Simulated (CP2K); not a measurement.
# Energy of AlAu along an even scaling of the cell

System: AlAu (Pm-3m, 2 atoms in the cell).
Method: Kohn-Sham DFT of a periodic cell, PBEsol, GTH-PBE with UZH-TZVP basis, no spin polarisation (CP2K 2026.2).

The 6 runs differ only in the geometry, by an even scaling of the cell at fixed fractional positions. The structure derives from a Materials Project entry.

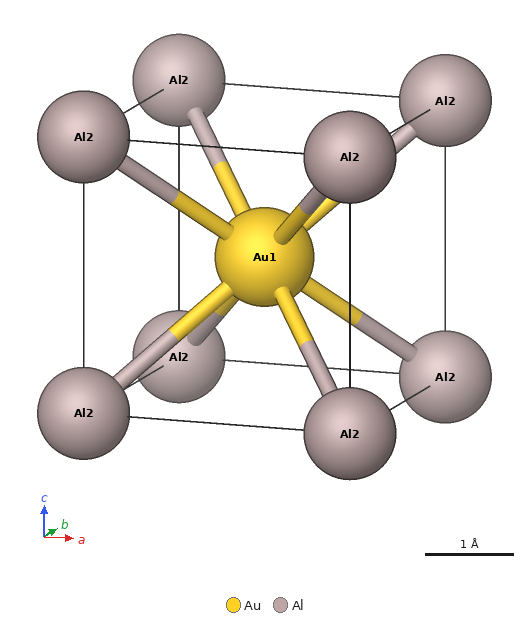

Figure 1. The structure of run 4 (ball-and-stick view of the cell of the calculation, seen at an oblique angle; atoms are numbered from 1 in the order of the input). An atom can appear more than once, as a periodic image.

### Input of run 4
```
&GLOBAL
  PROJECT alau_eos
  RUN_TYPE ENERGY_FORCE
  PRINT_LEVEL LOW
&END GLOBAL
&FORCE_EVAL
  METHOD QS
  STRESS_TENSOR ANALYTICAL
  &DFT
    BASIS_SET_FILE_NAME BASIS_MOLOPT_UZH
    POTENTIAL_FILE_NAME POTENTIAL_UZH
    WFN_RESTART_FILE_NAME previous-RESTART.kp
    &MGRID
      CUTOFF 500
      REL_CUTOFF 60
      NGRIDS 5
    &END MGRID
    &QS
      METHOD GPW
      EPS_DEFAULT 1.0E-9
    &END QS
    &KPOINTS
      SCHEME MONKHORST-PACK 8 8 8
      GAMMA_CENTERED T
      SYMMETRY T
      SYMMETRY_BACKEND SPGLIB
    &END KPOINTS
    &SCF
      SCF_GUESS RESTART
      EPS_SCF 1.0E-6
      MAX_SCF 100
      ADDED_MOS 13
      CHOLESKY OFF
      EPS_EIGVAL 1.0E-7
      &DIAGONALIZATION ON
        ALGORITHM STANDARD
      &END DIAGONALIZATION
      &MIXING ON
        METHOD BROYDEN_MIXING
        ALPHA 0.4
        BETA 1.5
        NBUFFER 8
      &END MIXING
      &SMEAR ON
        METHOD FERMI_DIRAC
        ELECTRONIC_TEMPERATURE [K] 1160.452
      &END SMEAR
    &END SCF
    &XC
      &XC_FUNCTIONAL
        &GGA_X_PBE_SOL
        &END GGA_X_PBE_SOL
        &GGA_C_PBE_SOL
        &END GGA_C_PBE_SOL
      &END XC_FUNCTIONAL
    &END XC
    &PRINT
      &KPOINTS ON
      &END KPOINTS
      &MULLIKEN ON
      &END MULLIKEN
      &MO ON
        ENERGIES T
        OCCUPATION_NUMBERS T
        &EACH
          QS_SCF 0
        &END EACH
        ADD_LAST NUMERIC
      &END MO
    &END PRINT
  &END DFT
  &SUBSYS
    &CELL
      ABC 3.2452932315 3.2452932315 3.2452932315
      ALPHA_BETA_GAMMA 90.0000000000 90.0000000000 90.0000000000
      PERIODIC XYZ
    &END CELL
    &COORD
      SCALED
      Au  0.5000000000 0.5000000000 0.5000000000
      Al  0.0000000000 0.0000000000 0.0000000000
    &END COORD
    &KIND Au
      BASIS_SET TZVP-MOLOPT-PBE-GTH-q11
      POTENTIAL GTH-PBE-q11
    &END KIND
    &KIND Al
      BASIS_SET TZVP-MOLOPT-PBE-GTH-q3
      POTENTIAL GTH-PBE-q3
    &END KIND
    &PRINT
      &ATOMIC_COORDINATES ON
      &END ATOMIC_COORDINATES
      &CELL ON
      &END CELL
      &SYMMETRY ON
      &END SYMMETRY
    &END PRINT
  &END SUBSYS
  &PRINT
    &FORCES ON
    &END FORCES
    &STRESS_TENSOR ON
    &END STRESS_TENSOR
  &END PRINT
&END FORCE_EVAL
```

Command:
```bash
OMP_NUM_THREADS=1 cp2k.psmp -i alau_eos.inp -o alau_eos.out
```

Run 2 differs from it as follows:
```diff
-      ABC 3.2452932315 3.2452932315 3.2452932315
+      ABC 3.1803698749 3.1803698749 3.1803698749
```

### Results, with one run withheld

```csv
run,volume per atom (Å³),"free energy per atom, from the lowest run given (meV)",pressure (GPa)
1,15.749,14.25,6.43
2,16.084,?,?
3,16.419,0.00,0.65
4,17.090,6.93,−3.75
5,17.425,16.67,−5.55
6,17.760,29.94,−7.11
```

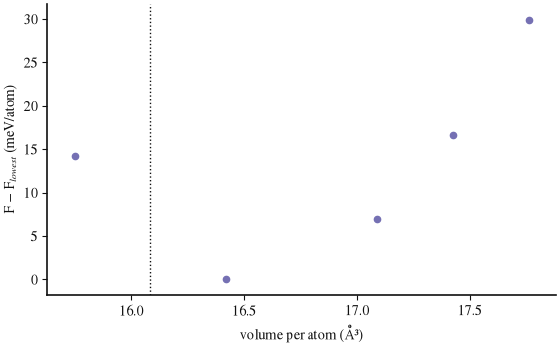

Figure 2. Free energy per atom of the runs given; the dotted line marks run 2.

Estimate the energy of run 2 from the others.

A cubic polynomial in V^(−2/3) (the Birch–Murnaghan form), fitted to the 5 runs given, misses them by at most 0.01 meV per atom. With x = V^(−2/3) − 0.15207 Å⁻², it reads F = 2.5467 − 2487.8 x + 5.6146e+05 x² + 3.1511e+06 x³ (meV per atom). At run 2 it gives 4.12 meV per atom, and the run itself gives 4.10. The slope of the fit gives a pressure −dF/dV of 3.34 GPa there, and the run prints 3.34 GPa. The fit has its minimum at 16.507 Å³ per atom, where V d²F/dV² gives 119 GPa: the bulk modulus at this level, since symmetry fixes the shape and the positions.

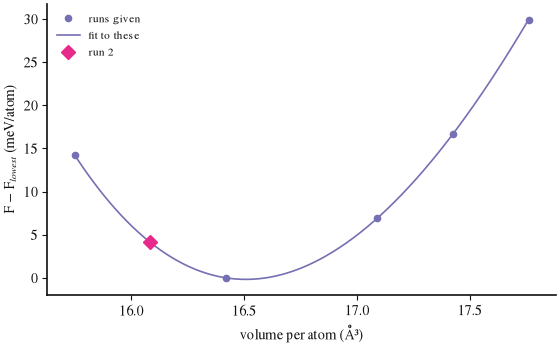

Figure 3. The fit and the withheld run.

### Some lines of the output (run 2)
```
[...]
 CELL| Volume [angstrom^3]:                                            32.168654
 CELL_REF| Volume [angstrom^3]:                                        32.168654
                        Smear method:                                FERMI_DIRAC
  Step     Update method      Time    Convergence         Total energy    Change
  Fermi energy:                                                 0.37714067388555
  Total energy:                                               -35.18125624177561
  Total energy (extrapolated to T->0):                        -35.18076312126637
 MO| E(Fermi):            0.377141 a.u.         10.262520 eV
```

Notes: Spin–orbit coupling is left out, which matters for Au.

Cost: 6 timed runs behind this (PBEsol single point; inputs of 2 atoms) took 27 to 42 s of wall time each (median 38 s), on one thread of Intel Xeon 6975P-C (Granite Rapids). The hosts were shared with other jobs, which can slow a run.
